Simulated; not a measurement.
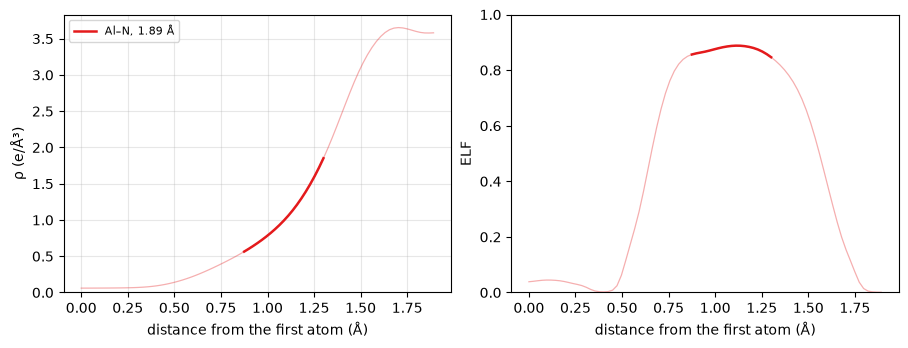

The picture shows: AlN. Valence electron density and ELF along straight lines between neighbouring atoms. Thin, pale parts lie inside the atomic spheres.

Space group P6₃mc.

Level of theory: DFT PBEsol, scalar-relativistic, plane waves, PAW.

In a PAW calculation such maps are meaningful between the atoms, not at the nuclei.

What can be read from the curves?

Answer. Al–N (1.89 Å): the density is about 0.68 e/Å³ at the midpoint; the ELF peaks at about 0.90 in the valence shell of N, 0.8 Å from its nucleus, and is about 0.85 at the midpoint.

Time and hardware: the PBEsol single point behind this (4 atoms in its input) needed 2.5 s of wall time on 2 threads of Intel Xeon at 2.7 GHz, with a peak memory of 0.37 GiB. The host was shared, and the program was a development build.
